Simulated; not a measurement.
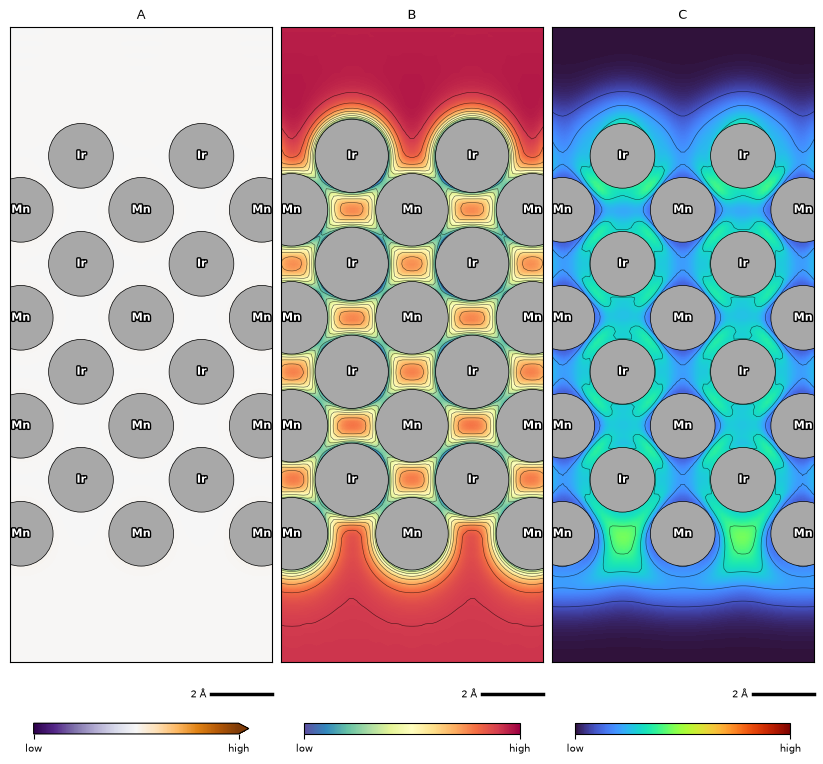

MnIr (slab): 3 fields on the (110) plane of the calculation cell, a cut from vacuum to vacuum, with unlabelled colour scales. Grey discs cover the atomic cores.

Not relaxed (largest force component 1.1 eV/Å); spin-polarised.

Level of theory: DFT PBE, scalar-relativistic, plane waves, PAW.

```cif
data_structure
_symmetry_space_group_name_H-M 'P 1'
_symmetry_Int_Tables_number 1
_cell_length_a 2.7817
_cell_length_b 2.7817
_cell_length_c 27.3384
_cell_angle_alpha 90.000
_cell_angle_beta 90.000
_cell_angle_gamma 90.000
_cell_volume 211.54
loop_
_atom_site_label
_atom_site_type_symbol
_atom_site_fract_x
_atom_site_fract_y
_atom_site_fract_z
_atom_site_occupancy
Mn1 Mn 0.50000 0.50000 0.27434 1
Ir1 Ir 0.00000 0.00000 0.33881 1
Mn2 Mn 0.50000 0.50000 0.40329 1
Ir2 Ir 0.00000 0.00000 0.46776 1
Mn3 Mn 0.50000 0.50000 0.53224 1
Ir3 Ir 0.00000 0.00000 0.59671 1
Mn4 Mn 0.50000 0.50000 0.66119 1
Ir4 Ir 0.00000 0.00000 0.72566 1
```

The panels show electron localisation function, electrostatic potential energy of an electron and spin density in some order. Assign them.

Panel A: spin density (confined to the magnetic sites and close to zero elsewhere). Panel B: electrostatic potential energy of an electron (low next to the atoms, rising into the space between them). Panel C: electron localisation function. From the grid: Mn–Ir (2.64 Å): the ELF is about 0.35 at the midpoint.

The PBE single point behind this (8 atoms in its input) took 89 s (wall time) on 2 threads of Intel Xeon Platinum 8259CL (Skylake/Cascade Lake), with a peak memory of 1 GiB. Command: `dft run input.yaml --threads 2 --pin off --max-ram 5120MiB --backend cpu --events-out ev --progress --plain --runs-dir out`. The host was shared with other jobs. The program was a development build.
